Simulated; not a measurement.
**A series of single points on SnO2**

System: SnO2 (C2/m, 3 atoms in the cell).
Method: DFT LDA, scalar-relativistic, plane waves, PAW, no spin polarisation.

The 8 runs differ only in the geometry, by a strain of the cell at fixed fractional positions. Against run 4, the strain is εxx = −0.98 η and εyy = η. The structure derives from a Materials Project entry.

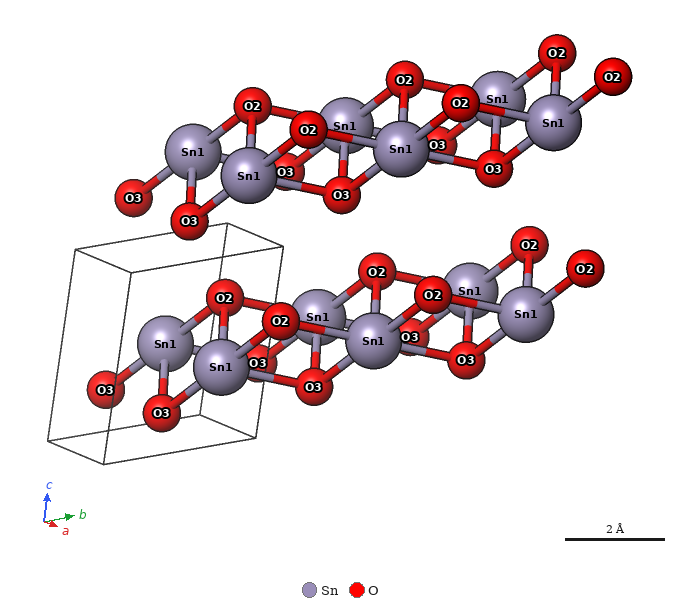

Figure 1. The structure of run 4 (ball-and-stick view of the reduced cell, repeated 2 × 3 × 2, seen slightly off an axis; atoms are numbered from 1 in the order of the input).

**Input of run 4**
```yaml
crystal:
  lattice:
    - [1.6199548485, 0.9167609447, 4.0813809037]
    - [-1.6199548485, 0.9167609447, 4.0813809037]
    - [0.0, -1.8335218895, 4.0813809037]
  atoms:
    - { symbol: Sn, position: [0.5, 0.5, 0.5] }
    - { symbol: O, position: [0.2451905456, 0.2451905456, 0.2451905456] }
    - { symbol: O, position: [0.7548094544, 0.7548094544, 0.7548094544] }
basis:
  ecutwfc: 420
kpoints:
  mp_grid: { grid: [12, 12, 12] }
hamiltonian:
  xc: lda
scf:
  occupations: { method: gaussian, width: 0.05 }
output:
  forces: true
  stress: true
  eigenvalues: true
```

Command:
```bash
dft run input.yaml --threads 1 --pin off --max-ram 2560MiB --backend cpu --events-out ev --progress --plain --runs-dir out
```

Run 5 differs from it as follows:
```diff
-    - [1.6199548485, 0.9167609447, 4.0813809037]
-    - [-1.6199548485, 0.9167609447, 4.0813809037]
-    - [0.0, -1.8335218895, 4.0813809037]
+    - [1.5878765347, 0.9352813679, 4.0813809037]
+    - [-1.5878765347, 0.9352813679, 4.0813809037]
+    - [0.0, -1.8705627357, 4.0813809037]
```

**Results, with one run withheld**

```tsv
run	strain parameter η (%)	free energy per atom, from the lowest run given (meV)	pressure (GPa)	gap on the mesh (eV)
1	−3.0303	27.11	1.22	1.51
2	−2.5253	20.34	0.93	1.52
3	−2.0202	14.47	0.68	1.53
4	0.0000	0.00	0.07	1.55
5	2.0202	?	?	?
6	3.0303	5.54	0.29	1.51
7	4.0404	14.84	0.66	1.46
8	5.0505	27.96	1.18	1.42
```

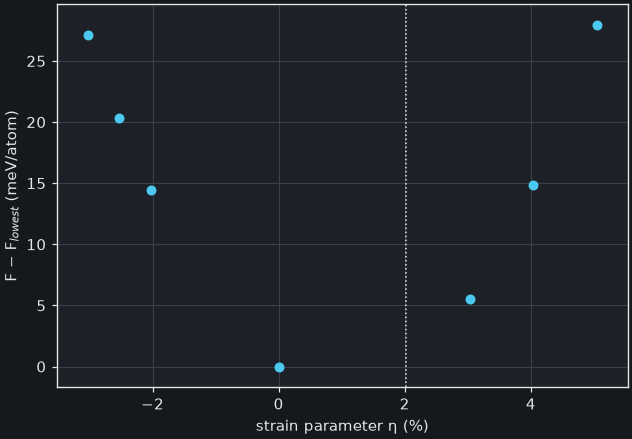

Figure 2. Free energy per atom of the runs given; the dotted line marks run 5.

Estimate the energy of run 5 from the others.

A cubic polynomial in the coordinate, fitted to the 7 runs given, misses them by at most 0.02 meV per atom. With x = η − 0.6493, it reads F = −1.6166 − 1.2976 x + 1.7921 x² + 0.0066401 x³ (meV per atom). At run 5 it gives −0.01 meV per atom, and the run itself gives 0.02. The fit has its minimum at η = 1.0106 %. The gap on the mesh lies between 1.42 eV (run 8) and 1.55 eV (run 4); run 5 has 1.55 eV. These are gaps of this functional on this mesh, which can miss the band edges; they aren't the measured gap.

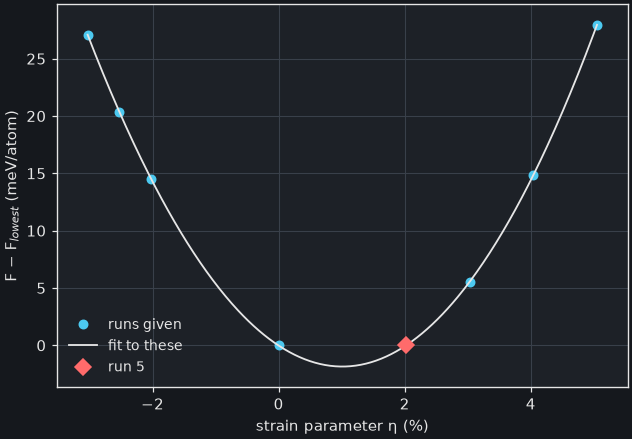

Figure 3. The fit and the withheld run.

**Output, shortened to warnings, some set-up lines, iterations and results (run 5)**
```
Basis set: ecut = 420 eV, 719 PW (Γ)
Symmetry: 4 space group operations
k-points: 476 of 1728
Initial density: superposition of atomic densities (neutral atoms: chi_scale 0, normalization atom), corrected by the library's trained network
[...]
SCF iter   1: F=—  HF=-6989.644448 eV  |F-HF|=—  |Δ(HF+E_count)|=         —  Δρ=2.02e-2  dr2=1.28e-1  ethr=1.77e-3  ⟨swp⟩=5.8  Hψ=41108  notcnv=0
SCF iter   2: F=—  HF=-6989.614424 eV  |F-HF|=—  |Δ(HF+E_count)|=   3.00e-2  Δρ=1.11e-2  dr2=2.83e-2  ethr=4.94e-4  ⟨swp⟩=2.1  Hψ=16726  notcnv=0
SCF iter   3: F=—  HF=-6989.605382 eV  |F-HF|=—  |Δ(HF+E_count)|=   9.04e-3  Δρ=2.15e-3  dr2=8.73e-4  ethr=1.09e-4  ⟨swp⟩=2.0  Hψ=12873  notcnv=0
SCF iter   4: F=—  HF=-6989.605062 eV  |F-HF|=—  |Δ(HF+E_count)|=   3.20e-4  Δρ=4.93e-4  dr2=3.32e-5  ethr=3.36e-6  ⟨swp⟩=2.9  Hψ=15103  notcnv=0
SCF iter   5: F=—  HF=-6989.605047 eV  |F-HF|=—  |Δ(HF+E_count)|=   1.49e-5  Δρ=3.37e-5  dr2=2.74e-7  ethr=1.28e-7  ⟨swp⟩=2.1  Hψ=11936  notcnv=0
SCF iter   6: F=-6989.605047 eV  HF=-6989.605047 eV  |F-HF|=1.72e-9  |Δ(HF+E_count)|=   1.10e-7  Δρ=9.50e-6  dr2=1.32e-8  ethr=3.85e-10  ⟨swp⟩=5.8  Hψ=37965  notcnv=0
SCF 1 converged in 6 iterations: F = -6989.605047 eV  dr2 = 1.32e-8
SCF converged after 6 iterations
Free energy (F): -6989.605047 eV
Harris-Foulkes:  -6989.605047 eV  (|F-HF|=1.72e-9)
Internal energy: -6989.605047 eV  (E = F + TS)
E sigma→0 (E₀):  -6989.605047 eV
Fermi energy:    9.534620 eV
--- Per-component energies (eV) ---
  E_band       = -71.812157
  E_kinetic    = 539.936740
  E_local      = -1517.242937  (includes V_loc(G=0)·N_el)
  E_nonlocal   = 74.940280
  E_hartree    = 779.157473
  E_xc         = -521.561534
  E_vxc        = -282.841275  (∫ρ·V_xc dr)
  E_paw        = -4299.580705  (= ΣΔE_a)
  E_vpaw       = -444.927859  (= ΣTr[D̂ρ^β])
  E_aug_tail   = 0.004974  (compensation charges beyond the density's cutoff)
  E_ewald      = -2045.878080
  E_core_change = 0.618741  (= ΣΔE_core)
  E_smearing   = -0.000000  (= −TS)
  E_closure    = 0.000000  (closes the sum)
  Σ components = -6989.605047   (vs F -6989.605047, Δ=0.00e0)
--- Forces (eV/Å), atoms counted from 1 ---
  atom   1  Sn    -0.00000000     0.00000000     0.00000000
  atom   2  O     -0.00000000     0.03245831     0.00323635
  atom   3  O      0.00000000    -0.03245831    -0.00323635
  max |Σ_I F_I| component: 6.94e-29 eV/Å
--- Stress (GPa, compression-positive) ---
        2.520106      -0.000000      -0.000000
       -0.000000      -2.335690      -0.108826
       -0.000000      -0.108828       0.016690
  P = ⅓ Tr σ = 0.0670 GPa (0.670 kbar)
```

Run times: 8 timed runs behind this (LDA single point; inputs of 3 atoms) took 13 s of wall time each, on one thread of Arm Neoverse V2. The hosts were shared, so the times are rough. The program was a development build.
